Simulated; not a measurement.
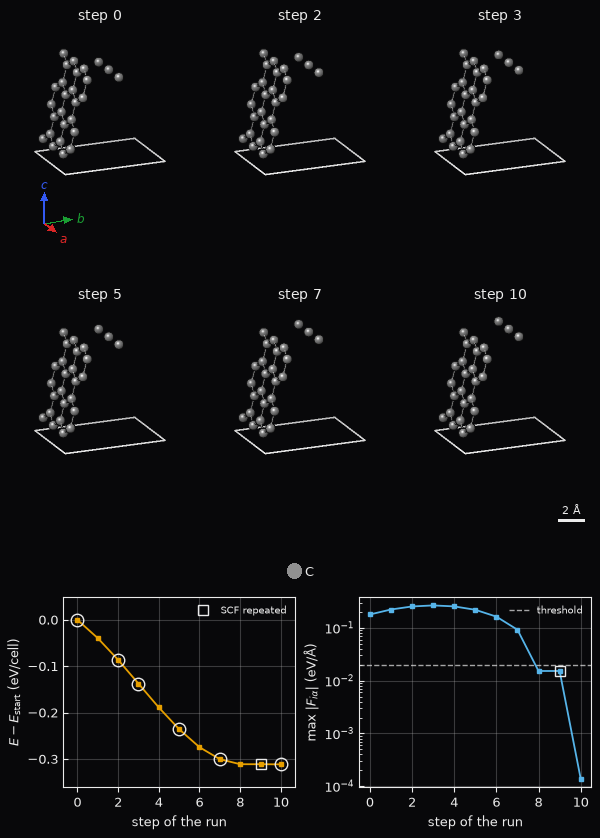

Frames of a constrained relaxation of a slab of composition C (cut from the P6/mmm phase), marked on the history of the run. A ball-and-stick model of the 3 × 1 repeat of the cell, outlined in the plane, without the vacuum, seen slightly off an axis.

Case: C over the place (1/6, 2/6) of the surface cell, its height relaxed. The slab is the (1 0 1) face of C with C on it. 8 atoms are held fixed.

The calculation used DFT PBEsol, scalar-relativistic, plane waves, PAW.

The input:
```yaml
crystal:
  lattice:
    - [2.4588140226, 0.0, 0.0]
    - [-1.2294070113, 8.7848638378, 0.0]
    - [0.0, 0.0, 25.8863084286]
  atoms:
    - { symbol: C, position: [0.039169795, 0.0783395899, 0.3283589092] }
    - { symbol: C, position: [0.5489622436, 0.0979244873, 0.3549610354] }
    - { symbol: C, position: [0.5685471411, 0.1370942823, 0.4081652878] }
    - { symbol: C, position: [0.0783395899, 0.1566791797, 0.4347674139] }
    - { symbol: C, position: [0.0983391528, 0.1966795219, 0.4884477367] }
    - { symbol: C, position: [0.6080958882, 0.2161929013, 0.5144630978] }
    - { symbol: C, position: [0.6288531168, 0.2577114228, 0.5695621573] }
    - { symbol: C, position: [0.1376152981, 0.275236241, 0.5927073799] }
    - { symbol: C, position: [0.3042819647, 0.6085695743, 0.5556221384] }
basis:
  ecutwfc: 420
kpoints:
  mp_grid: { grid: [12, 4, 1] }
hamiltonian:
  xc: pbesol
scf:
  occupations: { method: gaussian, width: 0.1 }
output:
  forces: true
  eigenvalues: true
relax:
  adjacent_minimum: "off"
  f_tol: 0.02
  max_steps: 25
  constraints: [{ sites: [0, 1, 2, 3, 4, 5, 6, 7] }, { site: 8, fix: xy }]
efield:
  axis: 3
  dipole_correction: true
  ramp_width: 0.04
```

Command:
```bash
dft run input.yaml --threads 2 --pin off --max-ram 5120MiB --backend cpu --events-out ev --progress --plain --runs-dir out
```

### Describe the path.

The energy falls by 0.311 eV per cell of the calculation in 9 accepted moves (10 points after the start). The largest force component left free by the constraints goes from 0.18 to 0.00014 eV/Å. 1 step only repeated the SCF at the same geometry. The largest move is that of C9, 1.61 Å along the normal (+c). The lattice vectors keep their values. The run took 5.7 min on 2 threads of Intel(R) Xeon(R) Processor @ 2.50GHz (Skylake/Cascade Lake), with other jobs on the host, peak memory 0.81 GiB. From step 0 to 2: C9 moves most (0.39 Å), energy −86.2 meV per cell of the calculation. From step 2 to 3: C9 moves most (0.20 Å), energy −51.2 meV per cell of the calculation. From step 3 to 5: C9 moves most (0.39 Å), energy −98.3 meV per cell of the calculation. From step 5 to 7: C9 moves most (0.40 Å), energy −64.6 meV per cell of the calculation. From step 7 to 10: C9 moves most (0.24 Å), energy −11.1 meV per cell of the calculation.

```
step  E − E(0), meV/atom  largest force component, eV/Å                         note
   0                0.00                         0.1795                             
   1               -4.37                         0.2230                             
   2               -9.58                         0.2546                             
   3              -15.27                         0.2666                             
   4              -20.98                         0.2554                             
   5              -26.18                         0.2204                             
   6              -30.49                         0.1635                             
   7              -33.36                         0.0923                             
   8              -34.57                         0.0152                             
   9              -34.57                         0.0153  same geometry, SCF repeated
  10              -34.60                         0.0001
```

Limits of the set-up: the periodic images lie only 2.5 Å apart, so the values are limited by the cell's size.
